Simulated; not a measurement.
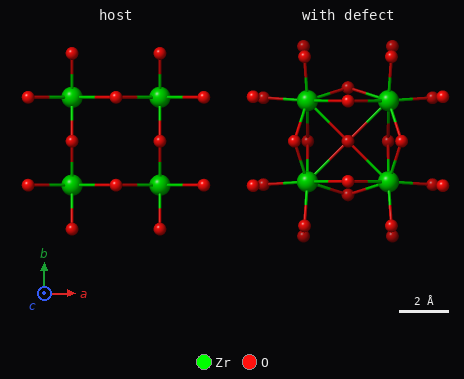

Left: perfect ZrO₂. Right: the same region with one point defect, after relaxing the atoms in a supercell of 48 sites. The picture is a ball-and-stick view of the atoms within 5.4 Å of one point, in a slice 3.4 Å thick across the line of sight, seen along the c axis.

Level of theory: DFT PBE, scalar-relativistic, plane waves, PAW. (plane-wave cutoff 420 eV; k-point mesh 2 × 2 × 2; occupations gaussian; smearing width 0.01 eV; mesh shifted by (0.5, 0.5, 0.5); no spin polarisation) The cell is small and the k-mesh coarse, so the numbers are rough. The axes drawn are those of the host's conventional cell.

> What kind of defect was made?

An extra oxygen atom is put between the host's atoms (an interstitial).

The charge state of the cell is 0.

> What does the relaxation do around it?

The O atom starts at a place that has, in the undisturbed host, about 8 O at 2.08 to 2.43 Å around it and ends with 8 O at 2.34 to 2.46 Å, 4 Zr at 2.36 Å. Of the host's atoms, an oxygen atom moves furthest from its site, by 0.41 Å. Relaxing the atoms from the host's sites lowers the energy by 1.84 eV. At a tolerance of 0.02 Å the relaxed supercell has space group I-42m.

Wall-clock times, where recorded: PBE single point (48 atoms), 7.9 s on 4 threads of AMD EPYC 7R43 (Zen 3); PBE relaxation (49 atoms), 1.9 min on 4 threads of Intel Xeon Platinum 8581C (Emerald Rapids). This isn't a like-for-like benchmark. The machines were shared with other jobs. The program was a development build.
